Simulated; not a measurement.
Run report: HfS$_{3}$, single-point calculation

System: HfS$_{3}$ (8 atoms in the cell).
Method: DFT, PBEsol, plane waves, PAW, no spin polarisation.

The structure derives from a Materials Project entry. Some settings of this run were made unusual or wrong on purpose. Figures and captions count atoms from 1; the log counts them from 0 in places.

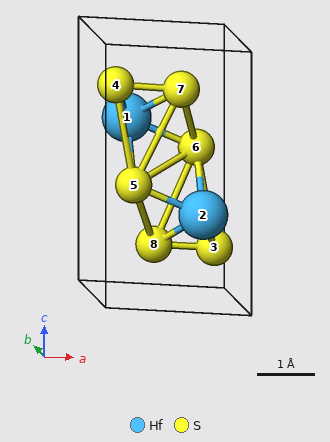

Fig. 1: The structure as given in the input (ball-and-stick view of the cell of the calculation, seen slightly off an axis; atoms are numbered from 1 in the order of the input). An atom can appear more than once, as a periodic image.

Input
```yaml
crystal:
  lattice:
    - [2.66649047, 0.0, 0.00939821]
    - [0.0, 1.88810576, 0.0]
    - [-0.60966908, 0.0, 4.76572377]
  atoms:
    - { symbol: Hf, position: [0.2838760623, 0.75, 0.6526329079] }
    - { symbol: Hf, position: [0.7161239377, 0.25, 0.3473670921] }
    - { symbol: S, position: [0.88567241, 0.75, 0.1765573108] }
    - { symbol: S, position: [0.11432759, 0.25, 0.8234426892] }
    - { symbol: S, position: [0.2381557431, 0.25, 0.446670725] }
    - { symbol: S, position: [0.7618442569, 0.75, 0.553329275] }
    - { symbol: S, position: [0.5575174987, 0.2103640163, 0.8236911833] }
    - { symbol: S, position: [0.4705355553, 0.75, 0.1762534949] }
basis:
  ecutwfc: 420
kpoints:
  mp_grid: { grid: [6, 8, 4] }
hamiltonian:
  xc: pbesol
scf:
  occupations: { method: gaussian, width: 0.05 }
  max_iter: 100
output:
  forces: true
  eigenvalues: true
  stress: true
```

Hardware: 2 threads of Arm Neoverse V1, 24 GiB of memory available, shared host.

Command:
```bash
dft run input.yaml --threads 2 --pin off --max-ram 5120MiB --backend cpu --events-out ev --progress --plain --runs-dir out
```

What the program printed
```
Engine: dft, aarch64-unknown-linux-gnu
Pseudopotentials: kind: paw
Pseudopotential: Hf, paw, valence charge 26, recommended cutoff 420 eV (normal), Hf.paw
Pseudopotential: S, paw, valence charge 6, recommended cutoff 420 eV (normal), S.paw
Functional definition: PBEsol
  exchange = pbesol_x
  correlation = pbesol_c
Crystal: 8 atoms, lattice volume = 24.004 Å³
Basis set: ecut = 420 eV, 477 PW (Γ), exchange–correlation on 36×30×72 points (8 copies of the dense FFT grid, shifted against one another)
Bands: 53, of which v1, the nominal top of the filled ones, is band 44 counted from 1 (43 counted from 0)
Symmetry: 1 space group operations
Space group: P1 (ITA 1), of the structure as read, at distance tolerance 2.9e-5 Å
k-points: 100 of 192 (time reversal used)
Non-local potential: Hf, projectors of the file, l = 0: 3, l = 1: 2, l = 2: 2, l = 3: 3
Non-local potential: S, projectors of the file, l = 0: 2, l = 1: 2, l = 2: 2
PAW form: soft (Blöchl's): semilocal exchange-correlation on the pseudo side does not see the compensation charge
PAW frozen core: Hf, regenerated for the run's functional, and the local potential with it (the file was generated under x = pbe(κ = 0.804, μ = 0.2195149727645171), c = pbe(β = 0.06672455060314922))
PAW frozen core: S, regenerated for the run's functional, and the local potential with it (the file was generated under x = pbe(κ = 0.804, μ = 0.2195149727645171), c = pbe(β = 0.06672455060314922))
PAW one-centre angular grid: Hf, 590 points (default); XC on 64 Gauss nodes
PAW one-centre angular grid: S, 110 points (default); XC on 64 Gauss nodes
Initial density: superposition of atomic densities (neutral atoms: chi_scale 0, normalization atom), corrected by the library's trained network
Initial wavefunctions: pseudopotential atomic-orbital guess
Functional: x = pbesol(κ = 0.804, μ = 0.12345679012345678), c = pbesol(β = 0.046)
SCF iter   1: F=—  HF=-39672.814607 eV  |F-HF|=—  |Δ(HF+E_count)|=         —  Δρ=5.34e0  dr2=8.28e3  ethr=1.77e-3  ⟨swp⟩=71.4  Hψ=134869  notcnv=0  defer=373
preconditioner: auto → LDOS  [metal: Δε(μ)=0.019 eV  Ē_g=29.522 eV  σ=0.050 eV  W_gap=0.21  n_scr=14 (ndim 8)  ℏωp=41.5 eV  f_vac=0.136  D(μ)=2.22/eV (n_scr^D=22)  β→1.0]
SCF iter   2: F=—  HF=-38131.631531 eV  |F-HF|=—  |Δ(HF+E_count)|=    1.54e3  Δρ=5.38e0  dr2=1.35e4  ethr=1.77e-3  ⟨swp⟩=45.6  Hψ=242370  notcnv=875  defer=882
SCF iter   3: F=—  HF=-36101.361382 eV  |F-HF|=—  |Δ(HF+E_count)|=    2.03e3  Δρ=1.45e0  dr2=4.50e2  ethr=1.77e-3  ⟨swp⟩=17.5  Hψ=79378  notcnv=0  defer=603
SCF iter   4: F=—  HF=-35916.704331 eV  |F-HF|=—  |Δ(HF+E_count)|=    1.85e2  Δρ=7.33e-1  dr2=1.41e2  ethr=1.77e-3  ⟨swp⟩=12.4  Hψ=35294  notcnv=0  defer=601
SCF iter   5: F=—  HF=-35877.535803 eV  |F-HF|=—  |Δ(HF+E_count)|=    3.92e1  Δρ=2.05e-1  dr2=5.85e0  ethr=1.77e-3  ⟨swp⟩=12.8  Hψ=31452  notcnv=0  defer=612
SCF iter   6: F=—  HF=-35877.010781 eV  |F-HF|=—  |Δ(HF+E_count)|=   5.25e-1  Δρ=9.81e-2  dr2=2.46e0  ethr=1.77e-3  ⟨swp⟩=9.7  Hψ=19135  notcnv=0  defer=484
SCF iter   7: F=—  HF=-35876.519187 eV  |F-HF|=—  |Δ(HF+E_count)|=   4.92e-1  Δρ=3.37e-2  dr2=5.36e-1  ethr=1.77e-3  ⟨swp⟩=9.2  Hψ=15796  notcnv=0  defer=581
SCF iter   8: F=—  HF=-35876.451531 eV  |F-HF|=—  |Δ(HF+E_count)|=   6.77e-2  Δρ=2.06e-2  dr2=1.20e-1  ethr=6.09e-4  ⟨swp⟩=9.0  Hψ=13602  notcnv=0  defer=330
SCF iter   9: F=—  HF=-35876.419274 eV  |F-HF|=—  |Δ(HF+E_count)|=   3.23e-2  Δρ=5.85e-3  dr2=9.29e-3  ethr=1.36e-4  ⟨swp⟩=8.3  Hψ=16455  notcnv=0  defer=279
SCF iter  10: F=—  HF=-35876.419548 eV  |F-HF|=—  |Δ(HF+E_count)|=   2.74e-4  Δρ=2.83e-3  dr2=2.50e-3  ethr=1.06e-5  ⟨swp⟩=5.3  Hψ=16939  notcnv=0  defer=184
SCF iter  11: F=—  HF=-35876.419450 eV  |F-HF|=—  |Δ(HF+E_count)|=   9.83e-5  Δρ=1.45e-3  dr2=8.33e-4  ethr=2.84e-6  ⟨swp⟩=4.0  Hψ=11087  notcnv=0  defer=175
SCF iter  12: F=—  HF=-35876.419275 eV  |F-HF|=—  |Δ(HF+E_count)|=   1.75e-4  Δρ=4.67e-4  dr2=8.24e-5  ethr=9.46e-7  ⟨swp⟩=3.5  Hψ=11405  notcnv=0  defer=172
SCF iter  13: F=—  HF=-35876.419354 eV  |F-HF|=—  |Δ(HF+E_count)|=   7.92e-5  Δρ=1.03e-4  dr2=4.72e-6  ethr=9.36e-8  ⟨swp⟩=5.3  Hψ=15277  notcnv=0  defer=172
SCF iter  14: F=—  HF=-35876.419355 eV  |F-HF|=—  |Δ(HF+E_count)|=   1.40e-6  Δρ=3.88e-5  dr2=8.06e-7  ethr=5.37e-9  ⟨swp⟩=6.0  Hψ=16447  notcnv=0  defer=171
SCF iter  15: F=-35876.419356 eV  HF=-35876.419356 eV  |F-HF|=7.02e-8  |Δ(HF+E_count)|=   5.36e-7  Δρ=1.32e-5  dr2=4.37e-8  ethr=1.14e-10  ⟨swp⟩=42.9  Hψ=93858  notcnv=0
SCF 1 converged in 15 iterations: F = -35876.419356 eV  dr2 = 4.37e-8
  greatest PAW one-centre occupation: 1.394 electrons in one spin orbital (limit 2), on the Hf atom at site 0 (counted from 0), in its partial waves of l = 2
```

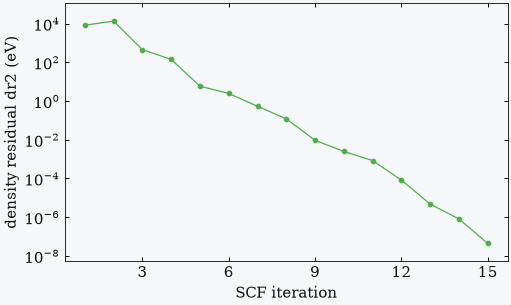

Fig. 2: Convergence of the self-consistent field: density residual dr2 against the SCF iteration. The residual falls almost steadily, with no more than small rises.

```
SCF converged after 15 iterations
Free energy (F): -35876.419356 eV
Harris-Foulkes:  -35876.419356 eV  (|F-HF|=7.02e-8)
Internal energy: -35876.416271 eV  (E = F + TS)
E sigma→0 (E₀):  -35876.417813 eV
Entropy (-TS):   -0.003085 eV (-0.386 meV/atom)
Fermi energy:    82.511214 eV
--- Per-component energies (eV) ---
  E_band       = 4593.631918
  E_kinetic    = 2867.966729
  E_local      = -8900.692216  (includes V_loc(G=0)·N_el)
  E_nonlocal   = -2003.929895
  E_hartree    = 5987.796419
  E_xc         = -1490.776616
  E_vxc        = -1457.317915  (∫ρ·V_xc dr)
  E_paw        = -17511.943882  (= ΣΔE_a)
  E_vpaw       = 2112.028088  (= ΣTr[D̂ρ^β])
  E_aug_tail   = -0.000002  (compensation charges beyond the density's cutoff)
  E_ewald      = -14827.710687
  E_core_change = 2.873879  (= ΣΔE_core)
  E_smearing   = -0.003085  (= −TS)
  E_closure    = 0.000000  (closes the sum)
  Σ components = -35876.419356   (vs F -35876.419356, Δ=0.00e0)
--- Forces (eV/Å), atoms counted from 1 ---
  atom   1  Hf    -0.75104347   -20.13865034    -5.02754632
  atom   2  Hf    -0.12772862    -0.32253773    17.30110570
  atom   3  S    252.84230532     0.02856982  -134.50415101
  atom   4  S   -185.28843495     8.33699616   136.13990666
  atom   5  S      0.31654995    -0.33850976   -98.68716802
  atom   6  S     -0.45834545    -1.25539629    97.52135923
  atom   7  S    183.59885090    13.70880514   120.85759531
  atom   8  S   -250.13224935    -0.01931626  -133.60196713
  max |Σ_I F_I| component: 8.66e-4 eV/Å
--- Stress (GPa, compression-positive) ---
     8517.835138      38.151036      33.513651
       38.151020    7602.698608     117.895705
       33.513648     117.895686    6711.231546
  P = ⅓ Tr σ = 7610.5884 GPa (76105.884 kbar)
--- Band table (eV; the first three rows and the last of 100) ---
  k-point 0: bands = ["-5.9938", "-3.8049", "20.8986", "22.3995", "25.9947", "27.2232", "31.3268", "33.4263", "42.6656", "43.1285", "46.4379", "48.6903", "50.5395", "50.6880", "51.0049", "51.4446", "52.4635", "52.5202", "52.5964", "52.8862", "53.0473", "53.6179", "53.7678", "53.9594", "54.2308", "54.4123", "54.9185", "55.3704", "59.1181", "59.4535", "62.6641", "62.8972", "63.5116", "65.5557", "67.4674", "68.8894", "71.3483", "76.1295", "76.9051", "77.2971", "78.1638", "78.8678", "80.1843", "81.1418", "81.9403", "83.3320", "83.6151", "84.9722", "85.4117", "87.3634", "90.4598", "90.7035", "91.0110"]
  k-point 1: bands = ["-5.9904", "-3.8097", "20.9601", "22.4000", "25.8834", "27.2225", "31.3267", "33.4265", "42.6759", "43.6005", "45.8742", "49.0400", "50.3685", "50.6874", "51.2409", "51.4452", "52.3616", "52.4637", "52.5355", "52.8844", "53.0898", "53.6070", "53.7654", "53.9602", "54.2321", "54.4440", "54.9127", "55.2535", "58.4798", "59.3140", "62.6835", "63.1613", "64.6894", "65.4570", "66.4776", "70.2380", "71.3808", "75.1527", "77.0743", "77.5038", "78.3131", "78.7987", "79.2238", "80.7594", "81.0370", "81.8286", "83.9560", "85.4670", "88.0777", "88.4229", "89.1256", "90.6997", "90.9092"]
  k-point 2: bands = ["-5.9872", "-3.8147", "21.0233", "22.4005", "25.7693", "27.2215", "31.3285", "33.4259", "42.6878", "44.6524", "44.7722", "49.3996", "50.1602", "50.7102", "51.4411", "51.7088", "51.8732", "52.4634", "52.5311", "52.8776", "53.1102", "53.6075", "53.7653", "53.9610", "54.2331", "54.4650", "54.9047", "55.1332", "57.9470", "59.3612", "62.7089", "62.9808", "65.1886", "65.3551", "67.5842", "71.0213", "71.5185", "72.3875", "77.0106", "78.3205", "78.4402", "78.6448", "79.1880", "79.6740", "81.6034", "83.1712", "83.6080", "84.3426", "86.7761", "88.2215", "89.1732", "90.8737", "93.0822"]
  k-point 99: bands = ["-0.8649", "-0.4127", "15.2542", "15.8819", "25.3101", "25.8551", "26.6121", "26.6709", "43.6347", "43.9353", "46.6431", "46.8385", "50.7349", "51.1172", "51.5946", "51.7816", "52.8667", "52.9677", "53.6723", "53.7768", "53.8312", "53.9147", "54.0021", "54.2619", "54.4591", "54.6932", "56.2398", "56.5524", "57.7519", "58.2070", "63.3316", "63.6924", "65.1142", "65.6967", "69.9419", "70.2255", "71.1365", "71.4421", "74.5062", "74.6510", "77.3325", "77.8461", "78.6675", "78.9902", "79.8736", "80.3902", "86.9525", "87.2264", "92.4544", "93.0117", "93.8612", "94.0940", "94.6373"]
```

What the run reported

| quantity | value |
| --- | --- |
| outcome | converged |
| space group (tolerance 0.01 Å) | P1 (1) |
| electrons treated | 88 |
| free energy | −35876.4194 eV |
| Fermi energy | 82.511 eV |
| gap on the k-point mesh | none (metallic) |
| pressure | 7610.59 GPa |
| largest force (length of the vector) | 286.392 eV/Å |
| wall time | 55 s (CPU time 1.8 min) |
| peak memory | 0.39 GiB |

What went wrong

This input holds a deliberate fault: a lattice far too small (`crystal.lattice`). The atoms are squeezed together and the pressure is enormous. The run converged all the same; its numbers are those of the faulty input and shouldn't be used.
